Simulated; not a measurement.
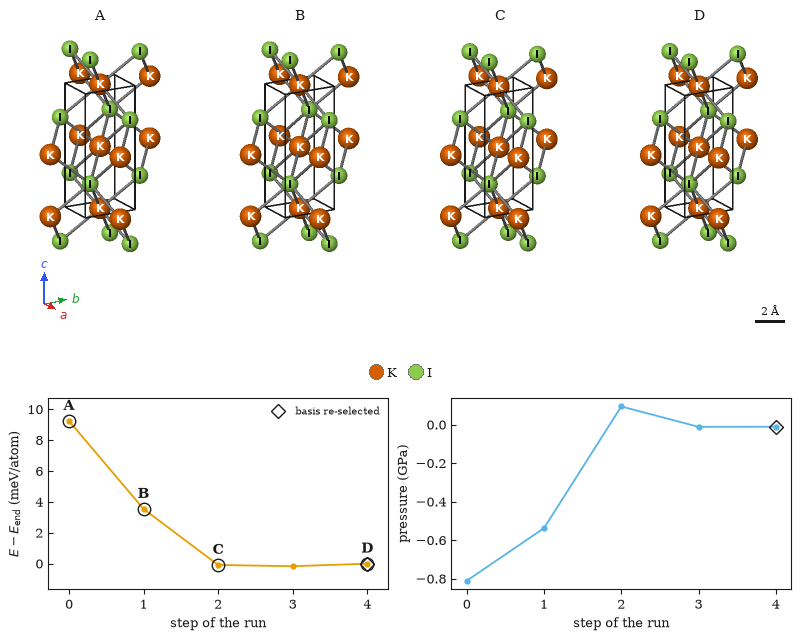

Frames of a relaxation of crystalline KI (set up in Cmcm), marked on the history of the run. A ball-and-stick model of the cell of the calculation, seen slightly off an axis.

Case: relaxed again under DFT PBE+D3(BJ), scalar-relativistic, plane waves, PAW.

Method: DFT PBE+D3(BJ), scalar-relativistic, plane waves, PAW. Set-up: plane-wave cutoff 420 eV; k-point mesh 6 × 6 × 4; occupations gaussian; smearing width 0.02 eV; no spin polarisation; cell and atoms relaxed; force threshold 0.005 eV/Å; at most 50 steps.

> Describe the path.

The atoms keep their places relative to the cell (all moves are under 0.005 Å). Cell: a = b 4.970 → 4.826 Å (−2.9 %), c 8.679 → 8.541 Å (−1.6 %). Volume −7.2 %. Among the contacts that change: I–K 3.598 → 3.511 Å. The space group stays P6_3/mmc (No. 194). Over 3 accepted moves (4 points after the start) the energy falls by 9.2 meV per atom. Largest force component: 0.0013 eV/Å at the start, 0.00038 eV/Å at the end. The pressure goes from −0.81 to −0.01 GPa. At 1 point the geometry stayed and the basis and grid were re-selected for the new cell (energy shift of 0.2 meV per atom at most each time). Energy changes below include the shifts from bases selected anew. From step 0 to 1: volume −2.9 %, energy −5.7 meV per atom. From step 1 to 2: volume −5.3 %, energy −3.6 meV per atom. From step 2 to 4: volume +0.8 %, energy +0.1 meV per atom.

```json
{"step": "0", "E − E(0), meV/atom": "0.00", "largest force component, eV/Å": "0.0013", "pressure, GPa": "-0.81", "volume, Å³/atom": "46.420", "note": ""}
{"step": "1", "E − E(0), meV/atom": "-5.70", "largest force component, eV/Å": "0.0010", "pressure, GPa": "-0.54", "volume, Å³/atom": "45.095", "note": ""}
{"step": "2", "E − E(0), meV/atom": "-9.33", "largest force component, eV/Å": "0.0007", "pressure, GPa": "0.10", "volume, Å³/atom": "42.720", "note": ""}
{"step": "3", "E − E(0), meV/atom": "-9.41", "largest force component, eV/Å": "0.0004", "pressure, GPa": "-0.01", "volume, Å³/atom": "43.070", "note": ""}
{"step": "4", "E − E(0), meV/atom": "-9.25", "largest force component, eV/Å": "0.0004", "pressure, GPa": "-0.01", "volume, Å³/atom": "43.070", "note": "same geometry, new basis"}
```

Run time: the PBE+D3(BJ) cell relaxation behind this (4 atoms in its input) took 28 s of wall time on one thread of Intel Xeon 6975P-C (Granite Rapids). Launch command: `dft run input.yaml --threads 1 --pin off --max-ram 2560MiB --backend cpu --events-out ev --progress --plain --runs-dir out`. The host was shared with other jobs. The program was a development build.
